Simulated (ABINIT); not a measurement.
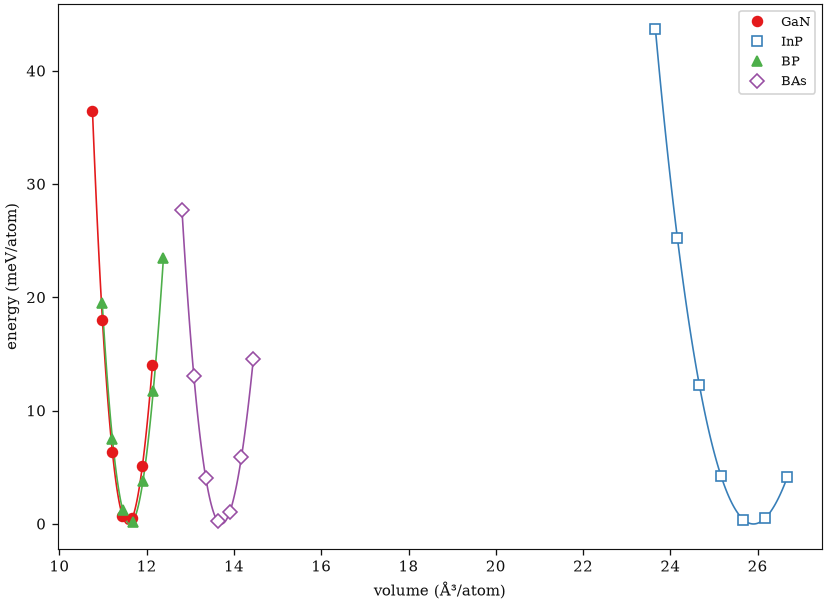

The picture above shows the energy against volume, with one curve for each compound, for BAs, BP, GaN and InP (all in space group F-43m (No. 216)).

Calculation (ABINIT 10.8.3): plane-wave DFT, no spin polarisation; energies at scaled volumes of the given cell, shape and fractions fixed, counted from the fit's minimum, third-order Birch-Murnaghan fit. Level: revPBE with D3.

- occupations: Fermi–Dirac
- smearing width: 0.05 eV
- potentials: JTH PAW PBE v2.0

Settings that differ: GaN: wave cutoff 680 eV, k mesh 10×10×10; InP: wave cutoff 544 eV, k mesh 8×8×8; BP: wave cutoff 544 eV, k mesh 10×10×10; BAs: wave cutoff 408 eV, k mesh 10×10×10.

Order the curves by fitted bulk modulus, smallest first.

Answer. InP 60.3, BAs 131.7, BP 164.5, GaN 179.0 GPa.

Limits of the calculation: pressures at fixed basis lie under the slope of the energies; the cutoff is too low for a sound stress, which is left out (GaN, InP).

The computed values:

GaN:
```csv
volume (Å³/atom),energy (meV/atom)
10.76,36.45
10.99,17.97
11.21,6.33
11.44,0.71
11.67,0.56
11.90,5.14
12.13,14.01
```

InP:
```csv
volume (Å³/atom),energy (meV/atom)
23.66,43.69
24.16,25.21
24.66,12.30
25.17,4.25
25.67,0.34
26.17,0.52
26.68,4.10
```

BP:
```csv
volume (Å³/atom),energy (meV/atom)
10.98,19.48
11.21,7.50
11.45,1.27
11.68,0.19
11.92,3.82
12.15,11.72
12.38,23.44
```

BAs:
```csv
volume (Å³/atom),energy (meV/atom)
12.81,27.70
13.08,13.06
13.35,4.07
13.63,0.22
13.90,1.01
14.17,5.90
14.44,14.56
```

Timing: 4 timed runs behind this (revPBE+D3 equation of state; inputs of 2 atoms) needed 51 s to 2.1 min of wall time each, on one thread of Arm Neoverse V1 or Arm Neoverse V2. Launch command: `abinit run.abi > log 2>&1`. The hosts were shared with other jobs, which can slow a run.
